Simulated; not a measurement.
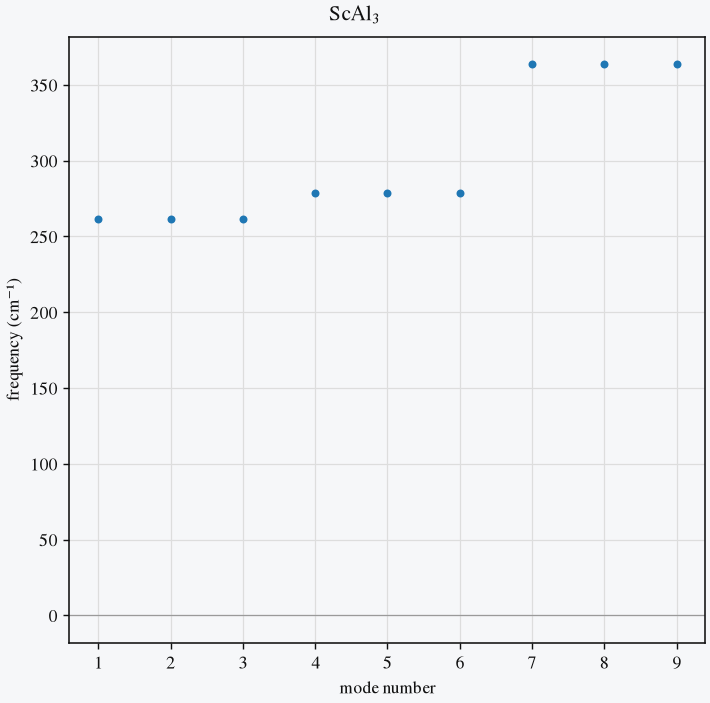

Plotted: zone-centre optical phonon frequencies (the three acoustic modes are left out) for ScAl₃, space group Pm-3m (No. 221).

The given structure:
```
CELL_PARAMETERS angstrom
4.00679 0.00000 0.00000
0.00000 4.00679 0.00000
0.00000 0.00000 4.00679
ATOMIC_POSITIONS crystal
Sc 0.00000 0.00000 0.00000
Al 0.50000 0.00000 0.50000
Al 0.00000 0.50000 0.50000
Al 0.50000 0.50000 0.00000
```

Method: harmonic phonon frequencies at the zone centre with atoms at rest in the given cell, without the long-range term of polar modes, the three translations left out, imaginary frequencies are negative; plane waves with PAW datasets, Γ-centred k mesh. Level: PBEsol, no spin polarisation.

```
       setting            value
   wave cutoff           420 eV
        k mesh         10×10×10
   occupations      Fermi–Dirac
smearing width          0.15 eV
      pressure            5 GPa
 phonon method  linear response
```

This calculation gives: highest mode 363.6 cm⁻¹ and lowest optical mode 261.5 cm⁻¹.

Now the cell is compressed by 4.8 % in volume, to 15.31 Å³/atom, with shape and atoms relaxed (pressure 11 GPa against 5). Predict the effect.

The highest mode rises from 363.6 to 391.4 cm⁻¹ (+7.6 %) and the lowest optical mode rises from 261.5 to 282.2 cm⁻¹ (+7.9 %). The shift of the highest mode amounts to a Grüneisen parameter of 1.49.

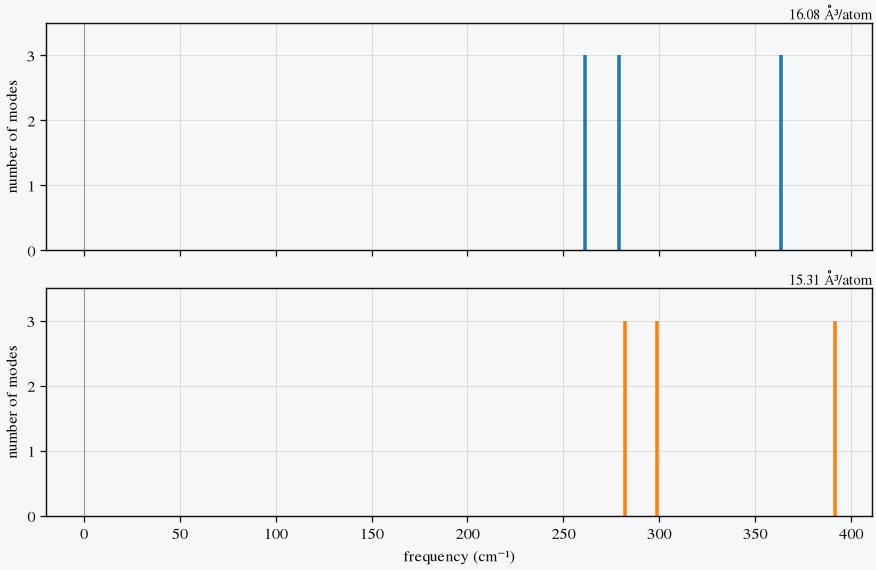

The two results together.

For both, limits of the calculation: metal sensitive to the k mesh.

Run times: of two timed runs behind this (PBEsol phonon), the shorter took 68 s of wall time and the longer 71 s, on one thread of Intel Xeon Platinum 8259CL (Skylake/Cascade Lake). Launch command: `dft run input.yaml --threads 1 --pin off --max-ram 3072MiB --backend cpu --events-out ev --progress --plain --runs-dir out`. The hosts were shared with other jobs. The program was a development build.
